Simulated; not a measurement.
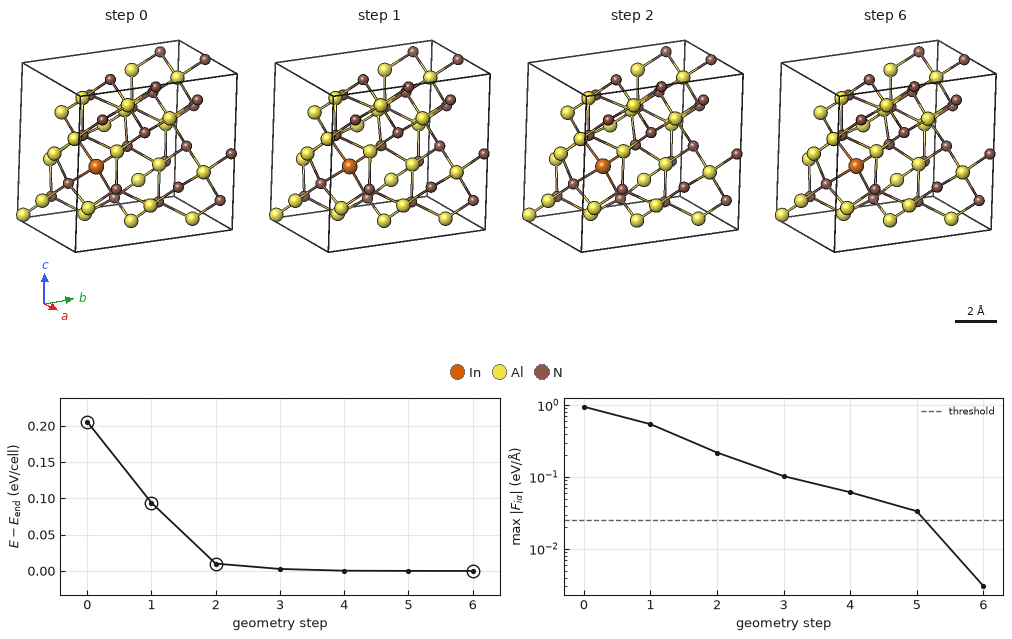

Frames of a relaxation of a defect cell of composition Al23InN24 (cell charge −1), marked on the history of the run. Style: ball-and-stick. Shown: the cell of the calculation (origin shifted), slightly off an axis.

Case: In on a Al site (b), charge -1, atoms relaxed at the host's cell.

All numbers below come from DFT PBE, scalar-relativistic, plane waves, PAW. Settings: plane-wave cutoff 420 eV; k-point mesh 2 × 2 × 2; occupations gaussian; smearing width 0.01 eV; mesh shifted by (0.5, 0.5, 0.5); collinear spin; atoms relaxed in a fixed cell; force threshold 0.025 eV/Å; at most 45 steps.

> What happens along the run?

An N atom moves most: 0.20 Å along [1 1 1]. By element the largest moves are N 0.20 Å, In 0.07 Å, Al 0.05 Å. The cell stays as it was. Among the contacts that change: In–N 2.121 → 2.254 Å, In–N 2.106 → 2.182 Å, Al–N 1.914 → 1.947 Å, Al–N 1.884 → 1.853 Å. Bond angles that change, for instance: In–N–Al 103.6° → 98.4°, N–Al–N 102.9° → 98.1°, In–N–Al 105.4° → 101.7°. The energy falls by 0.206 eV per cell of the calculation in 6 geometry steps. Largest force component: 0.95 eV/Å at the start, 0.0031 eV/Å at the end. From step 0 to 1: an N atom moves most (0.06 Å), energy −0.112 eV per cell of the calculation. From step 1 to 2: an N atom moves most (0.09 Å), energy −84.0 meV per cell of the calculation. From step 2 to 6: an N atom moves most (0.06 Å), energy −10.1 meV per cell of the calculation.

```json
{"step": "0", "E − E(0), meV/atom": "0.00", "largest force component, eV/Å": "0.9513"}
{"step": "1", "E − E(0), meV/atom": "-2.33", "largest force component, eV/Å": "0.5444"}
{"step": "2", "E − E(0), meV/atom": "-4.08", "largest force component, eV/Å": "0.2193"}
{"step": "3", "E − E(0), meV/atom": "-4.23", "largest force component, eV/Å": "0.1030"}
{"step": "4", "E − E(0), meV/atom": "-4.28", "largest force component, eV/Å": "0.0614"}
{"step": "5", "E − E(0), meV/atom": "-4.29", "largest force component, eV/Å": "0.0335"}
{"step": "6", "E − E(0), meV/atom": "-4.29", "largest force component, eV/Å": "0.0031"}
```

Limits of the set-up: the periodic images lie only 8.0 Å apart, so the values are limited by the cell's size; the cell is charged, on a uniform background, and energies carry no finite-size correction.

The PBE relaxation behind this (48 atoms in its input) took 1.9 min of wall time on 4 threads of Arm Neoverse V2, with a peak memory of 1.7 GiB. Launch command: `dft run input.yaml --threads 4 --pin off --max-ram 6144MiB --backend cpu --events-out ev --progress --plain --runs-dir out`. The machine was shared with other jobs. The program was a development build.
